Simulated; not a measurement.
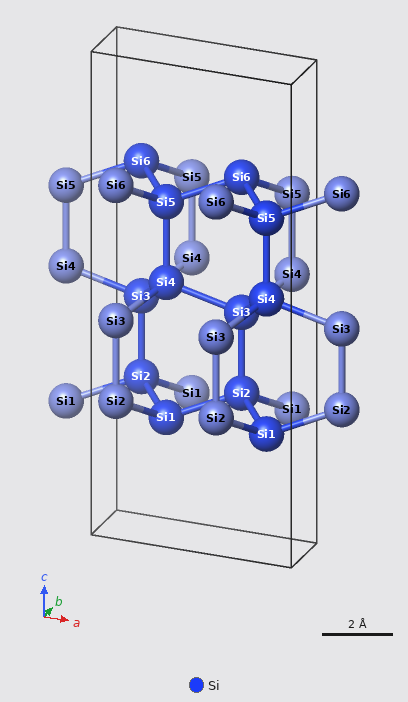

Figure 1. The structure as given in the input (ball-and-stick view of the 2 × 1 repeat of the cell, with the vacuum cut short, seen slightly off an axis; neighbours outside the cell are drawn fainter; atoms are numbered from 1 in the order of the input). An atom can appear more than once, as a periodic image. Near neighbours in the periodic cell (some may lie outside the picture): Si has 3 Si at 2.33 Å; Si has 4 Si at 2.33 to 2.35 Å.

# What a change does: geometry relaxation on Si

System: Si (slab, 6 atoms in the cell).
Method of run 1: DFT, LDA, plane waves, PAW, PAW set soft_1, no spin polarisation.

The structure derives from a Materials Project entry. The input holds or restrains some coordinates. Text and figures count atoms from 1; the logs count them from 0 in places.

Input, run 1:
```yaml
crystal:
  lattice:
    - [3.8016851333, 0.0, 0.0]
    - [-1.9008425666, 3.2923559026, 0.0]
    - [0.0, 0.0, 21.0815226924]
  atoms:
    - { symbol: Si, position: [0.6666666667, 0.3333333333, 0.3320443263] }
    - { symbol: Si, position: [0.3333333333, 0.6666666667, 0.3696520843] }
    - { symbol: Si, position: [0.3333333333, 0.6666666667, 0.481196121] }
    - { symbol: Si, position: [0.6666666667, 0.3333333333, 0.518803879] }
    - { symbol: Si, position: [0.6666666667, 0.3333333333, 0.6303479157] }
    - { symbol: Si, position: [0.3333333333, 0.6666666667, 0.6679556737] }
basis:
  ecutwfc: "450 eV"
  xc_grid: 1
kpoints:
  mp_grid: { grid: [9, 9, 1] }
hamiltonian:
  xc: lda
  pseudopotentials: { kind: paw, paw: { folder: soft_1 } }
scf:
  occupations: { method: gaussian, width: 0.05 }
output:
  forces: true
  eigenvalues: true
relax:
  adjacent_minimum: "off"
  f_tol: 0.03
  max_steps: 50
  constraints: [{ sites: [0, 1, 2] }]
efield:
  axis: 3
  dipole_correction: true
  ramp_width: 0.04
```

Command:
```bash
dft run input.yaml --threads 2 --pin off --max-ram 6144MiB --backend cpu --events-out ev --progress --plain --runs-dir out
```

Hardware: 2 threads of Arm Neoverse N1, 98 GiB of memory available, shared host.

Output, shortened to warnings, some set-up lines, iterations and results (run 1):
```
Warning: [file] the record states the generating functional pbe (its physics header spells it `PBE`), which answers neither for hamiltonian.xc's functional nor for the lda family's — results may be inconsistent (PPs are generated against a specific XC)
Basis set: ecut = 450 eV, 5773 PW (Γ)
Symmetry: 6 space group operations
k-points: 12 of 81 (time reversal used)
Initial density: superposition of atomic densities (neutral atoms: chi_scale 0, normalization atom)
[...]
SCF iter   1: F=—  HF=-3650.204779 eV  |F-HF|=—  |Δ(HF+E_count)|=         —  Δρ=3.02e-2  dr2=3.68e0  ethr=3.10e-3  p=0.000 e·Å  D=2.40e-14 V/Å  ΔV_dip=-0.00 eV  …
SCF iter   2: F=—  HF=-3649.347225 eV  |F-HF|=—  |Δ(HF+E_count)|=   8.58e-1  Δρ=9.84e-3  dr2=7.99e-1  ethr=3.10e-3  p=-0.000 e·Å  D=-9.24e-5 V/Å  ΔV_dip=0.00 eV  …
SCF iter   3: F=—  HF=-3649.202738 eV  |F-HF|=—  |Δ(HF+E_count)|=   1.44e-1  Δρ=1.58e-3  dr2=1.24e-2  ethr=3.10e-3  p=-0.000 e·Å  D=-5.18e-5 V/Å  ΔV_dip=0.00 eV  …
SCF iter   4: F=—  HF=-3649.198711 eV  |F-HF|=—  |Δ(HF+E_count)|=   4.03e-3  Δρ=3.78e-4  dr2=1.18e-3  ethr=5.16e-5  p=-0.000 e·Å  D=-1.72e-5 V/Å  ΔV_dip=0.00 eV  …
SCF iter   5: F=—  HF=-3649.198529 eV  |F-HF|=—  |Δ(HF+E_count)|=   1.82e-4  Δρ=1.55e-4  dr2=1.37e-4  ethr=4.93e-6  p=-0.000 e·Å  D=-1.95e-5 V/Å  ΔV_dip=0.00 eV  …
[... 21 lines ...]
SCF iter   2: F=—  HF=-3649.238085 eV  |F-HF|=—  |Δ(HF+E_count)|=   6.34e-8  Δρ=3.22e-6  dr2=2.93e-7  ethr=1.66e-9  p=0.014 e·Å  D=9.44e-3 V/Å  ΔV_dip=-0.20 eV  …
SCF iter   3: F=—  HF=-3649.238085 eV  |F-HF|=—  |Δ(HF+E_count)|=   5.24e-9  Δρ=2.25e-6  dr2=1.72e-7  ethr=1.22e-9  p=0.014 e·Å  D=9.43e-3 V/Å  ΔV_dip=-0.20 eV  …
SCF iter   4: F=-3649.238085 eV  HF=-3649.238085 eV  |F-HF|=9.53e-9  |Δ(HF+E_count)|=   2.81e-9  Δρ=1.20e-6  dr2=1.31e-8  ethr=4.17e-10  p=0.014 e·Å  D=9.43e-3 V/Å  …
SCF 4 converged in 4 iterations: F = -3649.238085 eV  dr2 = 1.31e-8
relax step   4: F+E_penalty+E_count = -3649.23808496 eV  Δ(F+E_penalty+E_count) = -2.889e-7 eV  max|allowed force component| = 2.280e-2 eV/Å  Δτ_max = 0.0000 Å  (4 SCF iters, …
SCF converged after 4 iterations
Free energy (F): -3649.238085 eV
Harris-Foulkes:  -3649.238085 eV  (|F-HF|=9.53e-9)
Internal energy: -3649.235235 eV  (E = F + TS)
E sigma→0 (E₀):  -3649.236660 eV
Entropy (-TS):   -0.002850 eV (-0.475 meV/atom)
Fermi energy:    0.123294 eV
Dipole field:    D = 0.009418 V/Å  (p = 0.013733 e·Å, saw-weighted, corrected)
Work function:   Φ+ = 4.7319 eV   Φ− = 4.9305 eV
Levels:          The Fermi level and band energies are counted from a zero that moves with the ramp; work functions are not
--- Per-component energies (eV) ---
  E_band       = -115.571393
  E_kinetic    = 242.321552
  E_local      = -4867.974716  (includes V_loc(G=0)·N_el)
  E_nonlocal   = 143.981195
  E_hartree    = 2331.904667
  E_xc         = -334.465258
  E_vxc        = -286.076036  (∫ρ·V_xc dr)
  E_paw        = -2909.252750  (= ΣΔE_a)
  E_vpaw       = -11.641286  (= ΣTr[D̂ρ^β])
  E_aug_tail   = 0.000177  (compensation charges beyond the density's cutoff)
  E_efield     = 0.000065  (sawtooth field / dipole correction)
  E_vefield    = 0.006344  (∫n·V_field dr)
  E_ewald      = 1743.743850
  E_core_change = 0.505985  (= ΣΔE_core)
  E_smearing   = -0.002850  (= −TS)
  E_closure    = 0.000000  (closes the sum)
  Σ components = -3649.238085   (vs F -3649.238085, Δ=0.00e0)
--- Forces (eV/Å), atoms counted from 1 ---
  atom   1  Si     0.00000000    -0.00000000     0.53962249
  atom   2  Si     0.00000000     0.00000000    -0.62206637
  atom   3  Si     0.00000000     0.00000000     0.10707568
  atom   4  Si     0.00000000    -0.00000000    -0.02279816
  atom   5  Si     0.00000000    -0.00000000     0.01116755
  atom   6  Si     0.00000000     0.00000000    -0.01295628
  max |Σ_I F_I| component: 4.49e-5 eV/Å
--- Relaxed structure (4 steps of the walk, 4 accepted, 0 SCFs on fresh bases) ---
  F+E_penalty+E_count = -3649.23808496 eV   max|allowed force component| = 2.280e-2 eV/Å
  atoms:
    - { symbol: Si, position: [0.6666666666666667, 0.33333333333333326, 0.3320443263000001] }
    - { symbol: Si, position: [0.3333333333333332, 0.6666666666666665, 0.36965208430000007] }
    - { symbol: Si, position: [0.3333333333333332, 0.6666666666666665, 0.48119612100000003] }
    - { symbol: Si, position: [0.6666666666666667, 0.33333333333333326, 0.5172762197837902] }
    - { symbol: Si, position: [0.6666666666666667, 0.33333333333333326, 0.6301702152262499] }
    - { symbol: Si, position: [0.3333333333333332, 0.6666666666666665, 0.6618359563154727] }
```

Run 2 used a changed input.

The two runs side by side:

| quantity | run 1 | run 2 |
| --- | --- | --- |
| outcome | converged | converged |
| free energy per atom (eV) | −608.2063 | −608.2063 |
| energy per atom, smearing taken to zero (eV) | −608.2061 | −608.2060 |
| gap on the mesh (eV) | 0.00 | 0.00 |
| largest force (eV/Å) | 0.622 | 0.622 |
| SCF iterations | 23 | 23 |
| irreducible k-points | 12 | 12 |
| work function (eV) | – | 4.73 |
| wall time (shared host) | 27 s | 22 s |

What was changed in the input?

The change (lines with − go, lines with + come):
```diff
-  ecutwfc: "450 eV"
-  xc_grid: 1
+  ecutwfc: 420
```

The free energy of run 2 is 0.06 meV per atom higher, which measures how much it depends on this numerical setting. More plane waves can only lower the energy of a fixed Hamiltonian, so the higher cutoff gives the lower value. The number of SCF iterations is the same.

Output, shortened to warnings, some set-up lines, iterations and results (run 2):
```
Warning: [file] the record states the generating functional pbe (its physics header spells it `PBE`), which answers neither for hamiltonian.xc's functional nor for the lda family's — results may be inconsistent (PPs are generated against a specific XC)
Basis set: ecut = 420 eV, 5147 PW (Γ)
Symmetry: 6 space group operations
k-points: 12 of 81 (time reversal used)
Initial density: superposition of atomic densities (neutral atoms: chi_scale 0, normalization atom)
[...]
SCF iter   1: F=—  HF=-3650.204753 eV  |F-HF|=—  |Δ(HF+E_count)|=         —  Δρ=3.02e-2  dr2=3.68e0  ethr=3.10e-3  p=-0.000 e·Å  D=-3.99e-15 V/Å  ΔV_dip=0.00 eV  …
SCF iter   2: F=—  HF=-3649.344684 eV  |F-HF|=—  |Δ(HF+E_count)|=   8.60e-1  Δρ=9.84e-3  dr2=7.92e-1  ethr=3.10e-3  p=0.000 e·Å  D=1.38e-5 V/Å  ΔV_dip=-0.00 eV  …
SCF iter   3: F=—  HF=-3649.202692 eV  |F-HF|=—  |Δ(HF+E_count)|=   1.42e-1  Δρ=1.60e-3  dr2=1.30e-2  ethr=3.10e-3  p=-0.000 e·Å  D=-2.56e-5 V/Å  ΔV_dip=0.00 eV  …
SCF iter   4: F=—  HF=-3649.198290 eV  |F-HF|=—  |Δ(HF+E_count)|=   4.40e-3  Δρ=3.96e-4  dr2=1.20e-3  ethr=5.43e-5  p=0.000 e·Å  D=3.24e-6 V/Å  ΔV_dip=-0.00 eV  …
SCF iter   5: F=—  HF=-3649.198138 eV  |F-HF|=—  |Δ(HF+E_count)|=   1.52e-4  Δρ=1.56e-4  dr2=1.46e-4  ethr=5.01e-6  p=-0.000 e·Å  D=-1.59e-5 V/Å  ΔV_dip=0.00 eV  …
[... 21 lines ...]
SCF iter   2: F=—  HF=-3649.237696 eV  |F-HF|=—  |Δ(HF+E_count)|=   2.02e-8  Δρ=3.06e-6  dr2=2.95e-7  ethr=1.60e-9  p=0.014 e·Å  D=9.45e-3 V/Å  ΔV_dip=-0.20 eV  …
SCF iter   3: F=—  HF=-3649.237696 eV  |F-HF|=—  |Δ(HF+E_count)|=   2.22e-9  Δρ=2.40e-6  dr2=2.06e-7  ethr=1.23e-9  p=0.014 e·Å  D=9.43e-3 V/Å  ΔV_dip=-0.20 eV  …
SCF iter   4: F=-3649.237696 eV  HF=-3649.237696 eV  |F-HF|=8.56e-9  |Δ(HF+E_count)|=   1.68e-9  Δρ=1.12e-6  dr2=1.15e-8  ethr=4.17e-10  p=0.014 e·Å  D=9.43e-3 V/Å  …
SCF 4 converged in 4 iterations: F = -3649.237696 eV  dr2 = 1.15e-8
relax step   4: F+E_penalty+E_count = -3649.23769640 eV  Δ(F+E_penalty+E_count) = -2.753e-7 eV  max|allowed force component| = 2.275e-2 eV/Å  Δτ_max = 0.0000 Å  (4 SCF iters, …
SCF converged after 4 iterations
Free energy (F): -3649.237696 eV
Harris-Foulkes:  -3649.237696 eV  (|F-HF|=8.56e-9)
Internal energy: -3649.234846 eV  (E = F + TS)
E sigma→0 (E₀):  -3649.236271 eV
Entropy (-TS):   -0.002851 eV (-0.475 meV/atom)
Fermi energy:    0.123322 eV
Dipole field:    D = 0.009430 V/Å  (p = 0.013751 e·Å, saw-weighted, corrected)
Work function:   Φ+ = 4.7318 eV   Φ− = 4.9306 eV
Levels:          The Fermi level and band energies are counted from a zero that moves with the ramp; work functions are not
--- Per-component energies (eV) ---
  E_band       = -115.572147
  E_kinetic    = 242.320834
  E_local      = -4867.989047  (includes V_loc(G=0)·N_el)
  E_nonlocal   = 143.980569
  E_hartree    = 2331.912373
  E_xc         = -334.464834
  E_vxc        = -286.075493  (∫ρ·V_xc dr)
  E_paw        = -2909.253321  (= ΣΔE_a)
  E_vpaw       = -11.641995  (= ΣTr[D̂ρ^β])
  E_aug_tail   = 0.000225  (compensation charges beyond the density's cutoff)
  E_efield     = 0.000065  (sawtooth field / dipole correction)
  E_vefield    = 0.006353  (∫n·V_field dr)
  E_ewald      = 1743.752306
  E_core_change = 0.505985  (= ΣΔE_core)
  E_smearing   = -0.002851  (= −TS)
  E_closure    = 0.000000  (closes the sum)
  Σ components = -3649.237696   (vs F -3649.237696, Δ=0.00e0)
--- Forces (eV/Å), atoms counted from 1 ---
  atom   1  Si     0.00000000    -0.00000000     0.53963251
  atom   2  Si     0.00000000     0.00000000    -0.62215498
  atom   3  Si     0.00000000     0.00000000     0.10708154
  atom   4  Si     0.00000000    -0.00000000    -0.02274648
  atom   5  Si    -0.00000000    -0.00000000     0.01100247
  atom   6  Si    -0.00000000     0.00000000    -0.01278687
  max |Σ_I F_I| component: 2.82e-5 eV/Å
--- Relaxed structure (4 steps of the walk, 4 accepted, 0 SCFs on fresh bases) ---
  F+E_penalty+E_count = -3649.23769640 eV   max|allowed force component| = 2.275e-2 eV/Å
  atoms:
    - { symbol: Si, position: [0.6666666666666667, 0.33333333333333326, 0.3320443263000001] }
    - { symbol: Si, position: [0.3333333333333332, 0.6666666666666665, 0.36965208430000007] }
    - { symbol: Si, position: [0.3333333333333332, 0.6666666666666665, 0.48119612100000003] }
    - { symbol: Si, position: [0.6666666666666667, 0.33333333333333326, 0.5172759511560172] }
    - { symbol: Si, position: [0.6666666666666667, 0.33333333333333326, 0.630170589019215] }
    - { symbol: Si, position: [0.3333333333333332, 0.6666666666666665, 0.6618343360693912] }
```

For both runs: Warnings: the PAW datasets were made with another functional.
